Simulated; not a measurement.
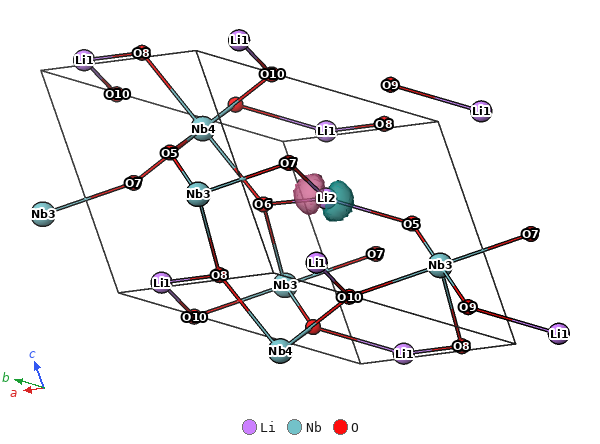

LiNbO$_{3}$: one atom of the 10-atom cell (and its periodic copies) was moved a little. Density after less density before, teal at +0.5 and pink at −0.5 e/Å³, seen at an oblique angle; cell a = 5.14 Å, b = 5.14 Å, c = 5.39 Å, α = 61.53°, β = 61.53°, γ = 60.00°. The lobes lie largely inside the PAW sphere, where the density is a smoothed one.

Space group R-3c; the calculation finds a residual pressure of about 10 GPa at this fixed cell.

All numbers below come from DFT PBE, scalar-relativistic, plane waves, PAW.

### Find the displaced atom and its direction.

Li2 moved towards the teal lobe, to the right in the picture. In the run the shift was 0.10 Å along [0 −1 0] in the axes of the cell drawn.

### What restoring force does the calculation give for this move?

The force on it changes by 0.62 eV/Å along the move, against it: a stiffness of about 6.2 eV/Å² for this sublattice shift.

Run times: 33 s (moved atom) and 26 s (base cell), on 2 threads of Intel(R) Xeon(R) 6975P-C (Granite Rapids), with other jobs on the host.
